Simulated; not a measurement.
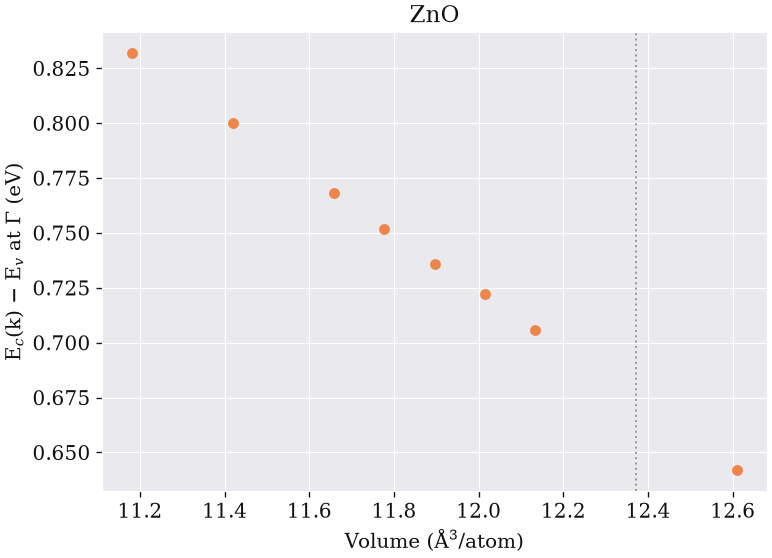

Lowest conduction level at Γ, counted from the valence-band top at Γ. One run is left out (dotted line).

System: wurtzite ZnO, space group P6_3mc (No. 186), 4 atoms in the cell. The cell is scaled at fixed shape and fractional positions. At 11.90 Å³/atom, a = 3.249 Å, c = 5.204 Å (hexagonal axes). LDA, built-in PAW set, no spin polarisation, no spin-orbit coupling, 11×11×6 k mesh, 420 eV cutoff.

| volume | Γ (eV) | pressure (GPa) |
| --- | --- | --- |
| 11.18 Å³/atom | 0.83 | 2.2 |
| 11.42 Å³/atom | 0.80 | −1.3 |
| 11.66 Å³/atom | 0.77 | −4.3 |
| 11.78 Å³/atom | 0.75 | −5.7 |
| 11.90 Å³/atom | 0.74 | −7.0 |
| 12.01 Å³/atom | 0.72 | −8.3 |
| 12.13 Å³/atom | 0.71 | −9.5 |
| 12.61 Å³/atom | 0.64 | −13.6 |

### Estimate the values at 12.37 Å³/atom.

A fit through the other points against the logarithm of the volume gives 0.67 eV at Γ (a straight line). The run itself gives 0.67 eV, within 0.01 eV of the estimate.

### What is the deformation potential dE/d ln V?

A straight line against ln V has a slope of −1.6 eV at Γ.

The PAW data sets were made with another functional. LDA, GGA and most meta-GGA functionals understate gaps.

Cost: 9 timed runs behind this (inputs of 4 atoms) took 6.7 to 43 s of wall time each (median 8.7 s), on one thread of Arm Neoverse V2. Launch command: `dft run input.yaml --threads 1 --pin off --max-ram 6144MiB --backend cpu --events-out ev --progress --plain --runs-dir out`. The hosts were shared, and the program was a development build.
